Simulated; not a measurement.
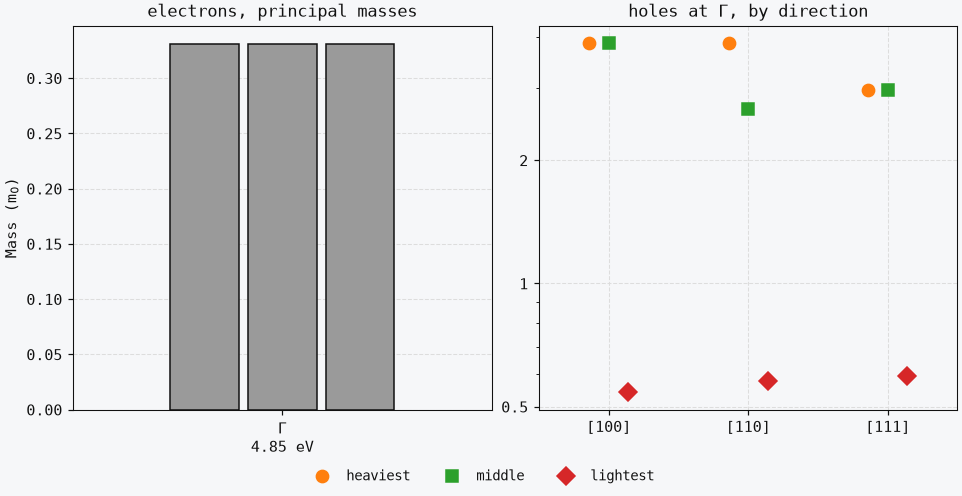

Effective masses at the band extrema of CsCl-type CsCl, space group Pm-3m, 2 atoms in the cell (cubic a = 4.123 Å), in units of the free-electron mass, from finite differences of the levels. Left, the three principal masses of each conduction valley, with its energy above the valence top; right, the masses of the bands that meet at the valence top.

Level of theory: LDA, all-electron LAPW, no spin polarisation, no spin-orbit coupling, 6×6×6 k mesh, fixed occupations.

### What are the masses of the lowest valley?

It lies at Γ, 4.85 eV above the valence top, and is isotropic with m* = 0.331.

### How do the hole masses depend on direction?

Along [100] 3.86, 3.86 and 0.543; along [110] 3.86, 2.66 and 0.579; along [111] 2.97, 2.97 and 0.593.

Not shown: another valence maximum at M, 0.064 eV under the top.

Spin-orbit coupling is left out, which matters for Cs. LDA, GGA and most meta-GGA functionals understate gaps. Without spin-orbit coupling the bands that meet at the top aren't the heavy and light holes of experiment. An understated gap makes light masses too light.

The run behind this (2 atoms in its input) took 7.8 s of wall time on one thread of Arm Neoverse V1, with a peak memory of 0.23 GiB. Launch command: `dft run input.yaml --threads 1 --pin off --max-ram 3072MiB --backend cpu --events-out ev --progress --plain --runs-dir out`. The host was shared with other jobs. The program was a development build.
